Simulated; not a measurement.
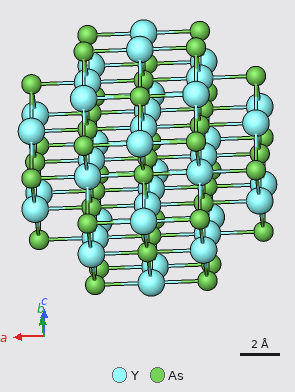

This is the input geometry for a relaxation of crystalline YAs (set up in Fm-3m). A ball-and-stick model of the conventional cell (4 times the calculation's cell), seen from a free direction. Lengths and directions refer to the drawn axes.

Level of theory: DFT PBE+D3(BJ), scalar-relativistic, plane waves, PAW.

Input
```yaml
crystal:
  lattice:
    - [0.0, 2.91293812, 2.91293812]
    - [2.91293812, 0.0, 2.91293812]
    - [2.91293812, 2.91293812, 0.0]
  atoms:
    - { symbol: "Y", position: [0.0, 0.0, 0.0] }
    - { symbol: As, position: [0.5, 0.5, 0.5] }
basis:
  ecutwfc: 420
kpoints:
  mp_grid: { grid: [16, 16, 16] }
hamiltonian:
  xc: pbe
  dispersion: d3bj
scf:
  occupations: { method: gaussian, width: 0.1 }
output:
  forces: true
  stress: true
  eigenvalues: true
relax:
  adjacent_minimum: "off"
  f_tol: 0.01
  max_steps: 80
  cell: { stress_tol: 0.05 }
```

Run as
```bash
dft run input.yaml --threads 1 --pin off --max-ram 2048MiB --backend cpu --events-out ev --progress --plain --runs-dir out
```

**What does the optimiser find from here?**

No atom moves by more than 0.005 Å relative to the cell. Cell: a = b = c 5.826 → 5.756 Å (−1.2 %). Volume −3.6 %. Among the contacts that change: Y1–As2 2.913 → 2.878 Å. The space group stays Fm-3m (No. 225). Over 2 accepted moves (4 points after the start) the energy falls by 7.8 meV per atom. All forces vanish by symmetry, so only the cell relaxes. The pressure goes from −2.75 to 0.01 GPa. The line search rejected the trial step at point 1 of the run. The SCF was repeated once at an unchanged geometry on a basis and grid sized afresh for the cell, which shifted the energy by 0.1 meV per atom at most. The run took 42 s on 1 thread of Intel(R) Xeon(R) Platinum 8259CL CPU @ 2.50GHz (Skylake/Cascade Lake), with other jobs on the host, peak memory 0.5 GiB.

Step by step:

```tsv
step	E − E(0), meV/atom	pressure, GPa	volume, Å³/atom	note
0	0.00	-2.75	24.717	
1	1.55	3.43	22.929	rejected
2	-7.80	-0.17	23.888	
3	-7.83	0.01	23.836	
4	-7.78	0.01	23.836	same geometry, new basis
```

After the run, drawn alike:

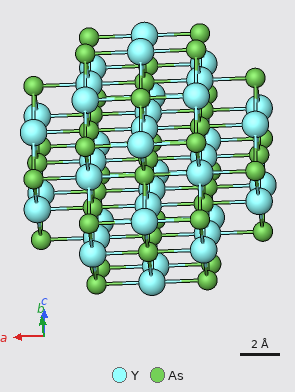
